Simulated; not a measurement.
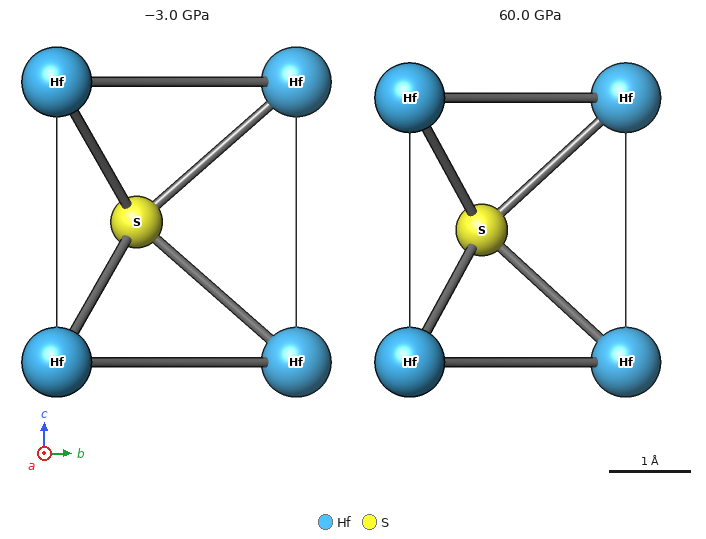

Solid HfS (set up in P-6m2), relaxed (cell and atoms) at several target pressures. The picture shows the first and the last member. Style: ball-and-stick. Shown: the cell of the calculation, along the a axis.

Computed with an electronic-structure code: DFT PBE, scalar-relativistic, plane waves, PAW. (plane-wave cutoff 420 eV; k-point mesh 15 × 15 × 12 at −3.0 to 30.0, 15 × 15 × 14 at 60.0 GPa; occupations gaussian; smearing width 0.1 eV; no spin polarisation; cell and atoms relaxed; force threshold 0.008 eV/Å)

```tsv
pressure (GPa)	volume (Å³/atom)	a (Å)	c (Å)
−3.0	17.627	3.425	3.471
0.0	17.259	3.398	3.452
3.0	16.928	3.373	3.436
8.0	16.438	3.336	3.412
15.0	15.863	3.290	3.385
30.0	?	?	?
60.0	13.532	3.089	3.275
```

Q: Estimate the missing row from the others, and compare with the calculation.

A: Murnaghan's form V = V₀(1 + B′P/B₀)^(−1/B′), with V₀ = 17.259 Å³ from the row at zero pressure, fits the other rows with B₀ = 150 GPa and B′ = 3.80 (largest miss 0.007 Å³). At 30.0 GPa it gives 17.259 × (1 + 3.80 × 30.0/150)^(−1/3.80) = 14.873 Å³ per atom. The calculation gives 14.888 Å³/atom (a = 3.210 Å, c = 3.337 Å). The estimate is 0.015 Å³/atom too low. From the first member to the last: Hf–Hf 3.425 → 3.089 Å, Hf–S 2.631 → 2.421 Å, Hf–Hf 3.471 → 3.275 Å.

The whole series:

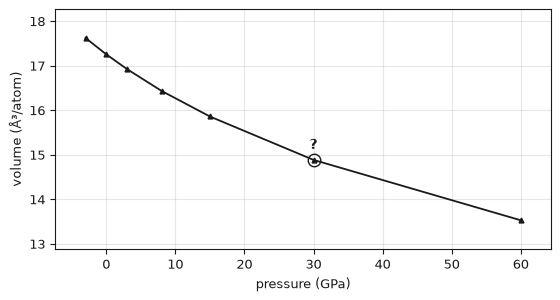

Cost: 7 of the runs behind this (inputs of 2 atoms) needed 55 to 92 s of wall time each (median 62 s), on one thread of AMD EPYC 7571 (where recorded). Of these: PBE cell relaxation, 92 s. Launch command of the longest: `dft run input.yaml --threads 1 --pin off --max-ram 2560MiB --backend cpu --events-out ev --progress --plain --runs-dir out`. Some hosts were shared with other jobs. The program was a development build.
